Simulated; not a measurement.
Geometry relaxation of VRu (part 1 of 2)

System: VRu (Pm-3m, 2 atoms in the cell).
Method: DFT r2SCAN, scalar-relativistic, plane waves, PAW, spin-polarised.

The structure was made by swapping elements on the sites of another compound; it need not be a known phase. It belongs to a series of runs on one base structure; here: Nb -> V on all its sites, cell and atoms relaxed. Figures and captions count atoms from 1; the log counts them from 0 in places.

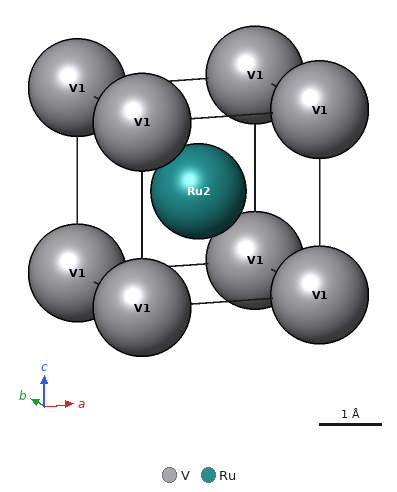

**Figure 1.** The input geometry (spheres-only view of the cell of the calculation, seen slightly off an axis; atoms are numbered from 1 in the order of the input). An atom can appear more than once, as a periodic image.

Results in brief:

| quantity | value |
| --- | --- |
| outcome | converged |
| space group (tolerance 0.01 Å) | Pm-3m (221) |
| electrons treated | 29 |
| free energy | −8808.3878 eV |
| Fermi energy | 20.705 eV |
| gap on the k-point mesh | none (metallic) |
| net moment of the cell | 0.86 μB |
| integrated absolute moment | 1.25 μB |
| pressure | −0.12 GPa |
| final volume | 26.93 Å³ |
| largest force (length of the vector) at the end | under 0.001 eV/Å |
| final cell | a = 2.998 Å, b = 2.998 Å, c = 2.998 Å, α = 90.00°, β = 90.00°, γ = 90.00° |
| hardware | 1 thread of Intel Xeon @ 2.50GHz (Skylake/Cascade Lake), 16 GiB of memory available, shared host |
| wall time | 48 s |
| peak memory | 0.46 GiB |

The electronic state found may not be the lowest one.

Input:
```yaml
crystal:
  lattice:
    - [3.0812319951, 0.0, 0.0]
    - [0.0, 3.0812319951, 0.0]
    - [0.0, 0.0, 3.0812319951]
  atoms:
    - { symbol: V, position: [0.0, 0.0, 0.0], spin: 1.3 }
    - { symbol: Ru, position: [0.5, 0.5, 0.5], spin: -0.32 }
basis:
  ecutwfc: 500
kpoints:
  mp_grid: { grid: [6, 6, 6] }
hamiltonian:
  xc: r2scan
scf:
  occupations: { method: gaussian, width: 0.1 }
output:
  forces: true
  stress: true
  eigenvalues: true
  populations: true
magnetization:
  spin_polarized: true
relax:
  adjacent_minimum: "off"
  f_tol: 0.05
  max_steps: 60
  cell: { stress_tol: 0.5 }
```

Launched with:
```bash
dft run input.yaml --threads 1 --pin off --max-ram 2560MiB --backend cpu --events-out ev --progress --plain --runs-dir out
```

The program's output:
```
Engine: dft, x86_64-unknown-linux-gnu
Pseudopotentials: kind: paw
Pseudopotential: V, paw, valence charge 13, recommended cutoff 500 eV (meta_gga), V.paw
Pseudopotential: Ru, paw, valence charge 16, recommended cutoff 500 eV (meta_gga), Ru.paw
Functional definition: r2SCAN
  parameter k0 = 0.174
  parameter k1 = 0.065
  parameter a1 = 4.9479
  exchange = r2scan_x(k0 = k0, k1 = k1, a1 = a1)
  correlation = r2scan_c
Crystal: 2 atoms, lattice volume = 29.253 Å³
Basis set: ecut = 500 eV, 739 PW (Γ), exchange–correlation on 96×96×96 points (64 copies of the dense FFT grid, shifted against one another)
Bands: 20, of which v1, the nominal top of the filled ones, is band 15 counted from 1 (14 counted from 0)
Symmetry: 48 space group operations
Space group: Pm-3m (ITA 221), of the structure as read, at distance tolerance 3.1e-5 Å
Magnetic group: BNS 221.92 (UNI 1594), of the structure as read, at distance tolerance 3.1e-5 Å
k-points: 20 of 216
Non-local potential: V, projectors of the file, l = 0: 3, l = 1: 2, l = 2: 3, l = 3: 1
Non-local potential: Ru, projectors of the file, l = 0: 3, l = 1: 2, l = 2: 2, l = 3: 1
PAW form: soft (Blöchl's): semilocal exchange-correlation on the pseudo side does not see the compensation charge
PAW frozen core: V, regenerated for the run's functional (the file was generated under x = pbe(κ = 0.804, μ = 0.2195149727645171), c = pbe(β = 0.06672455060314922))
PAW frozen core: Ru, regenerated for the run's functional (the file was generated under x = pbe(κ = 0.804, μ = 0.2195149727645171), c = pbe(β = 0.06672455060314922))
PAW one-centre angular grid: V, 590 points (default); XC on 160 Gauss nodes
PAW one-centre angular grid: Ru, 590 points (default); XC on 160 Gauss nodes
Initial density: superposition of atomic densities (chi_scale 0.1, normalization cell)
Starting moments: Σ|m| = 1.62 μB on 2 of 2 sites
Initial wavefunctions: pseudopotential atomic-orbital guess
Functional: x = r2scan, c = r2scan; τ floored in thin density (d = 2e-4 eV/Å³)
SCF iter   1: F=—  HF=-8809.860582 eV  |F-HF|=—  |Δ(HF+E_count)|=         —  Δρ=6.41e-2 (↑6.41e-2 ↓5.58e-2)  dr2=3.88e0  dr2_τ=3.48e-2  dr2_m=3.83e-2  M=0.807 μB ∫|m|=1.316 μB  β_m=1.00  ethr=3.10e-3  ⟨swp⟩=4.8  Hψ=3073  notcnv=0
Mixer restart at iter 1: flushing history
preconditioner: auto → none  [metal: Δε(μ)=0.016 eV  Ē_g=5.751 eV  σ=0.100 eV  W_gap=0.09  n_scr=6 (ndim 8)  ℏωp=24.8 eV  f_vac=0.000  D(μ)=1.86/eV (n_scr^D=18)  sad-step TF]
SCF iter   2: F=—  HF=-8808.510895 eV  |F-HF|=—  |Δ(HF+E_count)|=    1.35e0  Δρ=3.78e-2 (↑3.60e-2 ↓3.78e-2)  dr2=1.51e0  dr2_τ=1.01e-2  dr2_m=2.18e-3  M=0.856 μB ∫|m|=1.361 μB  β_m=0.54  ethr=3.10e-3  ⟨swp⟩=2.7  Hψ=1684  notcnv=0  defer=27  κ⁻¹=1.0e0(r=1)
SCF iter   3: F=—  HF=-8808.155380 eV  |F-HF|=—  |Δ(HF+E_count)|=   3.56e-1  Δρ=1.38e-2 (↑1.32e-2 ↓1.38e-2)  dr2=5.03e-2  dr2_τ=2.24e-3  dr2_m=1.92e-2  M=0.867 μB ∫|m|=1.389 μB  β_m=1.00  ethr=3.10e-3  ⟨swp⟩=2.0  Hψ=1452  notcnv=0  defer=27  κ⁻¹=5.0e-2(r=2)
SCF iter   4: F=—  HF=-8808.209668 eV  |F-HF|=—  |Δ(HF+E_count)|=         —  Δρ=8.32e-3 (↑8.32e-3 ↓6.54e-3)  dr2=1.74e-2  dr2_τ=6.75e-4  dr2_m=1.77e-3  M=0.886 μB ∫|m|=1.426 μB  β_m=1.00  ethr=1.73e-4  ⟨swp⟩=2.2  Hψ=1677  notcnv=0  defer=23
Mixer restart at iter 4: flushing history
SCF iter   5: F=—  HF=-8808.228321 eV  |F-HF|=—  |Δ(HF+E_count)|=   1.87e-2  Δρ=5.63e-3 (↑5.63e-3 ↓4.79e-3)  dr2=8.34e-3  dr2_τ=3.57e-4  dr2_m=4.14e-4  M=0.897 μB ∫|m|=1.455 μB  β_m=1.00  ethr=6.00e-5  ⟨swp⟩=2.0  Hψ=1002  notcnv=0  defer=23  κ⁻¹=1.0e0(r=1)
SCF iter   6: F=—  HF=-8808.247688 eV  |F-HF|=—  |Δ(HF+E_count)|=   1.94e-2  Δρ=2.72e-3 (↑2.72e-3 ↓1.95e-3)  dr2=1.46e-3  dr2_τ=6.10e-5  dr2_m=4.36e-4  M=0.928 μB ∫|m|=1.533 μB  β_m=1.00  ethr=2.88e-5  ⟨swp⟩=2.5  Hψ=1467  notcnv=0  defer=23  κ⁻¹=2.1e-1(r=2)
SCF iter   7: F=—  HF=-8808.251071 eV  |F-HF|=—  |Δ(HF+E_count)|=   3.38e-3  Δρ=1.59e-3 (↑1.59e-3 ↓1.29e-3)  dr2=4.83e-4  dr2_τ=2.24e-5  dr2_m=2.41e-4  M=0.950 μB ∫|m|=1.578 μB  β_m=1.00  ethr=5.03e-6  ⟨swp⟩=2.0  Hψ=1302  notcnv=0  defer=23  κ⁻¹=7.9e-3(r=3)
SCF iter   8: F=—  HF=-8808.251543 eV  |F-HF|=—  |Δ(HF+E_count)|=   4.72e-4  Δρ=8.15e-4 (↑8.15e-4 ↓6.06e-4)  dr2=1.39e-4  dr2_τ=6.29e-6  dr2_m=2.97e-5  M=0.971 μB ∫|m|=1.617 μB  β_m=1.00  ethr=1.67e-6  ⟨swp⟩=2.4  Hψ=1202  notcnv=0  defer=23  κ⁻¹=6.3e-3(r=4)
SCF iter   9: F=—  HF=-8808.251724 eV  |F-HF|=—  |Δ(HF+E_count)|=   1.81e-4  Δρ=4.23e-4 (↑4.23e-4 ↓3.15e-4)  dr2=1.65e-5  dr2_τ=1.40e-6  dr2_m=2.35e-5  M=0.983 μB ∫|m|=1.639 μB  β_m=1.00  ethr=4.78e-7  ⟨swp⟩=2.0  Hψ=1353  notcnv=0  defer=23  κ⁻¹=1.1e-3(r=5)
SCF iter  10: F=—  HF=-8808.251866 eV  |F-HF|=—  |Δ(HF+E_count)|=   1.42e-4  Δρ=2.66e-4 (↑2.66e-4 ↓2.20e-4)  dr2=7.73e-6  dr2_τ=7.32e-7  dr2_m=9.25e-6  M=0.980 μB ∫|m|=1.630 μB  β_m=1.00  ethr=5.68e-8  ⟨swp⟩=2.0  Hψ=1352  notcnv=0  defer=23  κ⁻¹=2.5e-4(r=6)
SCF iter  11: F=—  HF=-8808.251929 eV  |F-HF|=—  |Δ(HF+E_count)|=   6.25e-5  Δρ=6.04e-5 (↑3.48e-5 ↓6.04e-5)  dr2=2.75e-7  dr2_τ=4.45e-8  dr2_m=3.52e-7  M=0.977 μB ∫|m|=1.614 μB  β_m=1.00  ethr=2.66e-8  ⟨swp⟩=2.0  Hψ=1364  notcnv=0  defer=23  κ⁻¹=6.9e-5(r=7)
SCF iter  12: F=—  HF=-8808.251927 eV  |F-HF|=—  |Δ(HF+E_count)|=   1.79e-6  Δρ=3.19e-5 (↑3.06e-5 ↓3.19e-5)  dr2=2.62e-8  dr2_τ=1.66e-8  dr2_m=2.45e-7  M=0.978 μB ∫|m|=1.615 μB  β_m=1.00  ethr=9.48e-10  ⟨swp⟩=2.0  Hψ=1354  notcnv=0  defer=23  κ⁻¹=1.1e-5(r=8)
SCF iter  13: F=—  HF=-8808.251929 eV  |F-HF|=—  |Δ(HF+E_count)|=   1.90e-6  Δρ=2.66e-5 (↑2.46e-5 ↓2.66e-5)  dr2=1.51e-8  dr2_τ=9.92e-9  dr2_m=1.60e-7  M=0.979 μB ∫|m|=1.617 μB  β_m=1.00  ethr=9.04e-11  ⟨swp⟩=3.0  Hψ=1713  notcnv=0  defer=23  κ⁻¹=9.3e-7(r=8)
SCF iter  14: F=—  HF=-8808.251929 eV  |F-HF|=—  |Δ(HF+E_count)|=   5.41e-7  Δρ=2.20e-5 (↑1.99e-5 ↓2.20e-5)  dr2=1.25e-8  dr2_τ=6.34e-9  dr2_m=1.05e-7  M=0.979 μB ∫|m|=1.618 μB  β_m=1.00  ethr=5.22e-11  ⟨swp⟩=2.0  Hψ=1364  notcnv=0  defer=23  κ⁻¹=1.7e-6(r=8)
SCF iter  15: F=—  HF=-8808.251930 eV  |F-HF|=—  |Δ(HF+E_count)|=   7.59e-7  Δρ=3.25e-6 (↑3.25e-6 ↓2.32e-6)  dr2=4.42e-9  dr2_τ=1.33e-10  dr2_m=4.69e-10  M=0.979 μB ∫|m|=1.621 μB  β_m=1.00  ethr=4.32e-11  ⟨swp⟩=3.0  Hψ=1865  notcnv=0  defer=23  κ⁻¹=2.0e-7(r=8)
SCF iter  16: F=—  HF=-8808.251930 eV  |F-HF|=—  |Δ(HF+E_count)|=   6.28e-8  Δρ=1.70e-5 (↑1.70e-5 ↓7.16e-6)  dr2=4.44e-8  dr2_τ=2.63e-9  dr2_m=3.89e-8  M=0.979 μB ∫|m|=1.621 μB  β_m=1.00  ethr=1.52e-11  ⟨swp⟩=4.1  Hψ=2664  notcnv=0  κ⁻¹=4.6e-7(r=8)
SCF iter  17: F=—  HF=-8808.251930 eV  |F-HF|=—  |Δ(HF+E_count)|=   7.26e-8  Δρ=5.69e-6 (↑5.69e-6 ↓1.89e-6)  dr2=6.40e-9  dr2_τ=2.85e-10  dr2_m=3.79e-9  M=0.979 μB ∫|m|=1.621 μB  β_m=1.00  ethr=1.52e-11  ⟨swp⟩=3.0  Hψ=2105  notcnv=0  κ⁻¹=1.1e-6(r=8)
SCF iter  18: F=-8808.251930 eV  HF=-8808.251930 eV  |F-HF|=2.42e-9  |Δ(HF+E_count)|=   4.95e-9  Δρ=2.00e-6 (↑2.00e-6 ↓1.98e-6)  dr2=4.13e-11  dr2_τ=6.13e-11  dr2_m=1.04e-9  M=0.979 μB ∫|m|=1.621 μB  ethr=1.52e-11  ⟨swp⟩=3.0  Hψ=2061  notcnv=0
SCF 1 converged in 18 iterations: F = -8808.251930 eV  dr2 = 4.13e-11
  greatest PAW one-centre occupation: 1.000 electrons in one spin orbital (limit 2), on the V atom at site 0 (counted from 0), in its partial waves of l = 1
relax step   1: F+E_penalty+E_count = -8808.25193019 eV  Δ(F+E_penalty+E_count) = +0.000e0 eV  max|allowed force component| = 2.209e-29 eV/Å  Δτ_max = 0.0000 Å  P = -16.821 GPa  Ω = 29.253 Å³  (18 SCF iters, dr2 threshold 1.00e-7 eV, accepted)
Crystal: 2 atoms, lattice volume = 25.169 Å³
Basis set: ecut = 500 eV, 619 PW (Γ), exchange–correlation on 96×96×96 points (64 copies of the dense FFT grid, shifted against one another)
Initial density: handed on by an earlier stage of this run
Starting moments: Σ|m| = 1.62 μB on 2 of 2 sites; this step starts from the density that it was given
Initial wavefunctions: those handed on with the density
iter 1 solved again at ethr=4.16e-4 eV; its pass at ethr=3.10e-3 eV (dr2=1.21e-1 eV) is discarded
SCF iter   1: F=—  HF=-8807.559333 eV  |F-HF|=—  |Δ(HF+E_count)|=         —  Δρ=2.22e-2 (↑2.22e-2 ↓2.15e-2)  dr2=1.57e-1  dr2_τ=1.88e-1  dr2_m=7.78e-2  M=0.792 μB ∫|m|=1.222 μB  β_m=1.00  ethr=4.16e-4  ⟨swp⟩=2.3  Hψ=4771  notcnv=0
eigensolver tolerance schedule calibrated: the retry pair's looser diagonalisation under-reported the residual by θ = 0.23 (0.26/decade); ethr = c·dr2/N_el runs at the constant in force after the calibration composes with the one it found (an armed cap, an earlier calibration), c = 1.4e-2
preconditioner: auto → none  [metal: Δε(μ)=0.038 eV  Ē_g=6.297 eV  σ=0.100 eV  W_gap=0.21  n_scr=6 (ndim 8)  ℏωp=26.7 eV  f_vac=0.000  D(μ)=2.63/eV (n_scr^D=32)]
SCF iter   2: F=—  HF=-8808.227561 eV  |F-HF|=—  |Δ(HF+E_count)|=   6.68e-1  Δρ=1.17e-2 (↑1.17e-2 ↓8.35e-3)  dr2=1.14e-2  dr2_τ=2.32e-3  dr2_m=1.77e-2  M=0.676 μB ∫|m|=1.012 μB  β_m=1.00  ethr=7.78e-5  ⟨swp⟩=2.8  Hψ=1693  notcnv=0  κ⁻¹=1.0e0(r=1)
SCF iter   3: F=—  HF=-8808.251544 eV  |F-HF|=—  |Δ(HF+E_count)|=   2.40e-2  Δρ=6.03e-3 (↑5.33e-3 ↓6.03e-3)  dr2=4.02e-3  dr2_τ=3.67e-4  dr2_m=4.59e-3  M=0.611 μB ∫|m|=0.893 μB  β_m=1.00  ethr=5.64e-6  ⟨swp⟩=2.0  Hψ=1632  notcnv=0  defer=1  κ⁻¹=3.8e-2(r=2)
SCF iter   4: F=—  HF=-8808.272867 eV  |F-HF|=—  |Δ(HF+E_count)|=   2.13e-2  Δρ=3.17e-3 (↑3.01e-3 ↓3.17e-3)  dr2=1.51e-3  dr2_τ=1.05e-4  dr2_m=8.04e-4  M=0.561 μB ∫|m|=0.802 μB  β_m=1.00  ethr=2.00e-6  ⟨swp⟩=2.2  Hψ=1400  notcnv=0  defer=14  κ⁻¹=5.3e-3(r=3)
SCF iter   5: F=—  HF=-8808.286990 eV  |F-HF|=—  |Δ(HF+E_count)|=   1.41e-2  Δρ=1.62e-3 (↑1.62e-3 ↓1.24e-3)  dr2=4.91e-4  dr2_τ=1.98e-5  dr2_m=7.68e-5  M=0.533 μB ∫|m|=0.756 μB  β_m=1.00  ethr=7.51e-7  ⟨swp⟩=2.4  Hψ=1403  notcnv=0  defer=21  κ⁻¹=5.2e-4(r=4)
SCF iter   6: F=—  HF=-8808.293680 eV  |F-HF|=—  |Δ(HF+E_count)|=   6.69e-3  Δρ=7.95e-4 (↑7.95e-4 ↓7.93e-4)  dr2=1.13e-4  dr2_τ=5.21e-6  dr2_m=1.96e-5  M=0.547 μB ∫|m|=0.796 μB  β_m=1.00  ethr=2.44e-7  ⟨swp⟩=2.2  Hψ=1419  notcnv=0  defer=23  κ⁻¹=6.8e-5(r=5)
SCF iter   7: F=—  HF=-8808.295714 eV  |F-HF|=—  |Δ(HF+E_count)|=   2.03e-3  Δρ=2.99e-4 (↑2.74e-4 ↓2.99e-4)  dr2=1.61e-5  dr2_τ=6.29e-7  dr2_m=1.03e-6  M=0.551 μB ∫|m|=0.817 μB  β_m=1.00  ethr=5.61e-8  ⟨swp⟩=2.8  Hψ=1476  notcnv=0  defer=23  κ⁻¹=4.9e-5(r=6)
SCF iter   8: F=—  HF=-8808.295761 eV  |F-HF|=—  |Δ(HF+E_count)|=   4.77e-5  Δρ=1.81e-4 (↑1.81e-4 ↓1.61e-4)  dr2=2.30e-6  dr2_τ=4.00e-7  dr2_m=4.62e-6  M=0.552 μB ∫|m|=0.823 μB  β_m=1.00  ethr=8.02e-9  ⟨swp⟩=2.3  Hψ=1401  notcnv=0  defer=23  κ⁻¹=1.7e-6(r=7)
SCF iter   9: F=—  HF=-8808.295822 eV  |F-HF|=—  |Δ(HF+E_count)|=   6.02e-5  Δρ=1.49e-4 (↑1.49e-4 ↓1.23e-4)  dr2=2.12e-6  dr2_τ=2.32e-7  dr2_m=2.27e-6  M=0.550 μB ∫|m|=0.816 μB  β_m=1.00  ethr=1.14e-9  ⟨swp⟩=3.0  Hψ=1613  notcnv=0  defer=23  κ⁻¹=2.0e-7(r=8)
SCF iter  10: F=—  HF=-8808.295826 eV  |F-HF|=—  |Δ(HF+E_count)|=   4.86e-6  Δρ=5.51e-5 (↑5.06e-5 ↓5.51e-5)  dr2=3.41e-7  dr2_τ=6.25e-8  dr2_m=3.96e-7  M=0.542 μB ∫|m|=0.793 μB  β_m=1.00  ethr=1.05e-9  ⟨swp⟩=3.0  Hψ=1953  notcnv=0  defer=23  κ⁻¹=1.1e-6(r=8)
SCF iter  11: F=—  HF=-8808.295852 eV  |F-HF|=—  |Δ(HF+E_count)|=   2.52e-5  Δρ=3.98e-5 (↑3.31e-5 ↓3.98e-5)  dr2=6.66e-8  dr2_τ=2.25e-8  dr2_m=2.73e-7  M=0.544 μB ∫|m|=0.799 μB  β_m=1.00  ethr=1.69e-10  ⟨swp⟩=3.0  Hψ=1954  notcnv=0  defer=23  κ⁻¹=1.7e-6(r=8)
SCF iter  12: F=—  HF=-8808.295856 eV  |F-HF|=—  |Δ(HF+E_count)|=   4.63e-6  Δρ=1.01e-5 (↑9.53e-6 ↓1.01e-5)  dr2=3.35e-8  dr2_τ=2.11e-9  dr2_m=8.37e-9  M=0.544 μB ∫|m|=0.801 μB  β_m=1.00  ethr=3.31e-11  ⟨swp⟩=3.0  Hψ=1893  notcnv=0  defer=23  κ⁻¹=1.8e-6(r=8)
SCF iter  13: F=—  HF=-8808.295857 eV  |F-HF|=—  |Δ(HF+E_count)|=   9.70e-7  Δρ=4.54e-6 (↑4.54e-6 ↓4.00e-6)  dr2=5.50e-9  dr2_τ=3.80e-10  dr2_m=2.04e-9  M=0.545 μB ∫|m|=0.803 μB  β_m=1.00  ethr=1.66e-11  ⟨swp⟩=3.0  Hψ=1951  notcnv=0  defer=23  κ⁻¹=6.6e-6(r=8)
SCF iter  14: F=—  HF=-8808.295857 eV  |F-HF|=—  |Δ(HF+E_count)|=   9.18e-8  Δρ=4.24e-6 (↑4.24e-6 ↓3.91e-6)  dr2=1.29e-9  dr2_τ=3.33e-10  dr2_m=3.29e-9  M=0.545 μB ∫|m|=0.803 μB  β_m=1.00  ethr=2.73e-12  ⟨swp⟩=2.0  Hψ=1385  notcnv=0  defer=23  κ⁻¹=6.0e-6(r=8)
SCF iter  15: F=-8808.295857 eV  HF=-8808.295857 eV  |F-HF|=8.84e-10  |Δ(HF+E_count)|=   1.53e-7  Δρ=2.09e-6 (↑2.09e-6 ↓1.21e-6)  dr2=3.33e-10  dr2_τ=3.24e-11  dr2_m=5.92e-10  M=0.545 μB ∫|m|=0.802 μB  ethr=1.00e-12  ⟨swp⟩=3.2  Hψ=3271  notcnv=0
SCF 2 converged in 15 iterations: F = -8808.295857 eV  dr2 = 3.33e-10
[... from here on the iterations of each SCF are left out, up to the last one ...]
relax step   2: F+E_penalty+E_count = -8808.29585749 eV  Δ(F+E_penalty+E_count) = -4.393e-2 eV  max|allowed force component| = 2.136e-30 eV/Å  Δτ_max = 0.0000 Å  P = +18.370 GPa  Ω = 25.169 Å³  energy of the carried Pulay correction = +2.457e-3 eV  (15 SCF iters, dr2 threshold 2.00e-7 eV, accepted)
Crystal: 2 atoms, lattice volume = 27.148 Å³
eigensolver tolerance schedule calibrated: the retry pair's looser diagonalisation under-reported the residual by θ = 0.27 (0.23/decade); ethr = c·dr2/N_el runs at the constant in force after the calibration composes with the one it found (an armed cap, an earlier calibration), c = 2.0e-2
preconditioner: auto → none  [metal: Δε(μ)=0.029 eV  Ē_g=5.466 eV  σ=0.100 eV  W_gap=0.16  n_scr=6 (ndim 8)  ℏωp=25.7 eV  f_vac=0.000  D(μ)=2.87/eV (n_scr^D=32)]
SCF 3 converged in 16 iterations: F = -8808.387253 eV  dr2 = 4.43e-9
relax step   3: F+E_penalty+E_count = -8808.38725284 eV  Δ(F+E_penalty+E_count) = -9.140e-2 eV  max|allowed force component| = 4.602e-29 eV/Å  Δτ_max = 0.0000 Å  P = -2.062 GPa  Ω = 27.148 Å³  energy of the carried Pulay correction = +1.222e-3 eV  (16 SCF iters, dr2 threshold 2.00e-7 eV, accepted)
Crystal: 2 atoms, lattice volume = 26.934 Å³
Basis set: ecut = 500 eV, 691 PW (Γ), exchange–correlation on 96×96×96 points (64 copies of the dense FFT grid, shifted against one another)
preconditioner: auto → none  [metal: Δε(μ)=0.055 eV  Ē_g=5.694 eV  σ=0.100 eV  W_gap=0.30  n_scr=0 (ndim 8)  ℏωp=25.8 eV  f_vac=0.000  D(μ)=2.50/eV (n_scr^D=26)]
SCF 4 converged in 13 iterations: F = -8808.388822 eV  dr2 = 2.27e-9
```
